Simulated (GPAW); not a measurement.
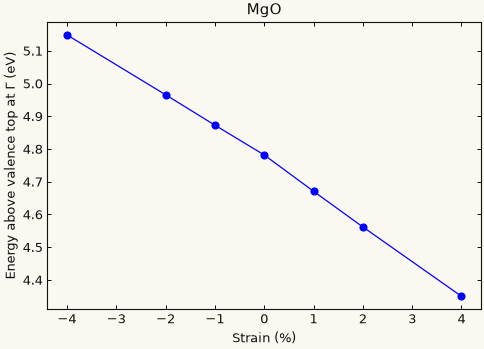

Lowest conduction level at Γ, counted from the valence-band top at Γ.

System: rocksalt MgO, space group Fm-3m (No. 225), 2 atoms in the primitive cell; unstrained, cubic a = 4.194 Å. The cell is strained along z by the value listed, with the other lengths fixed. The atoms keep their fractional positions. Computed with GPAW: PBEsol, PAW data sets generated in the run's folder for this functional, no spin polarisation, no spin-orbit coupling, 11×11×11 k mesh, 800 eV cutoff, Fermi-Dirac smearing of 0.05 eV.

> How does this level move from −4 % to +4 %?

Γ falls by 0.80 eV.

The values:
| strain | Γ (eV) | gap on the mesh (eV) |
| --- | --- | --- |
| −4 % | 5.15 | 5.15 |
| −2 % | 4.97 | 4.97 |
| −1 % | 4.87 | 4.87 |
| 0 % | 4.78 | 4.78 |
| +1 % | 4.67 | 4.67 |
| +2 % | 4.56 | 4.56 |
| +4 % | 4.35 | 4.35 |

The strain splits the threefold valence top at Γ, and levels count from its highest part. LDA, GGA and most meta-GGA functionals understate gaps. The usual form of MgO is rocksalt. The cell is a database's computed one.

Run times: 6 timed runs behind this (PBEsol band structure; inputs of 2 atoms) took 22 to 36 s of wall time each (median 35 s), on one thread of Arm Neoverse V2. The hosts were shared, so the times are rough.
